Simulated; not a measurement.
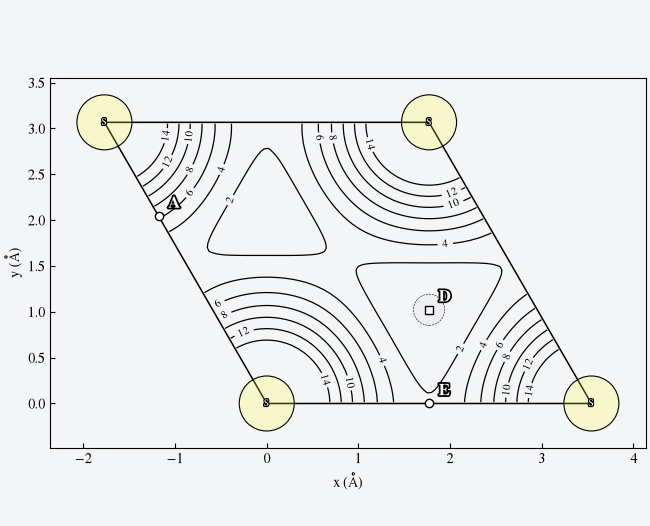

CO on a two-dimensional sheet of PtS₂ (1T type) (3 atoms of substrate and one adsorbate in a 1 × 1 cell). 
- CO (O end down) is moved over the surface cell at a fixed height above a rigid substrate; the origin of the map has the adsorbate above S3; the height is held at 3.40 Å.
- Places are given modulo a cell vector. The map is drawn in real space over the plane of the surface.
- The scan uses a 6 × 6 grid; 10 points were computed and 26 follow by symmetry.
- All energies are given in meV relative to the lowest grid point.
- With one adsorbate in each 1 × 1 cell, its nearest image is 3.5 Å away, so neighbouring adsorbates interact. At a fixed height the lowest place need not be the adsorption site.
- Computed with an electronic-structure code, DFT PBE+D3(BJ), scalar-relativistic, plane waves, PAW. Settings: cutoff 420 eV, k-mesh 9×9×1, gaussian smearing 0.05 eV, no spin polarisation.

The picture shows contour lines labelled in meV (none above 14), labelled circles for the atoms of the top layer and small ones for the second layer, the outline of one cell of the plane, lettered points. Between grid points the surface is interpolated.

### Is D the lowest point of the computed grid?

Yes. D, at a threefold hollow over a second-layer Pt atom, (4/6, 2/6) of the cell vectors, has the lowest energy of the grid.

### What kind of point is each of A, D, E: minimum, saddle, maximum or slope?

A: on a slope; D: minimum; E: saddle point. (In these two coordinates alone; a stationary point may lie a little off the grid point.)

### Rank the lettered points by energy, lowest first.

D (0.0 meV), E (2.1 meV), A (6.3 meV).

PAW datasets: the set soft_1.

Timing: the run behind this (5 atoms in its input) took 3 min of wall time on one thread of Arm Neoverse V2. The command was `dft run input.yaml --threads 1 --pin off --max-ram 3072MiB --backend cpu --events-out ev --progress --plain --runs-dir out`. The host was shared, so the time is rough. The program was a development build.
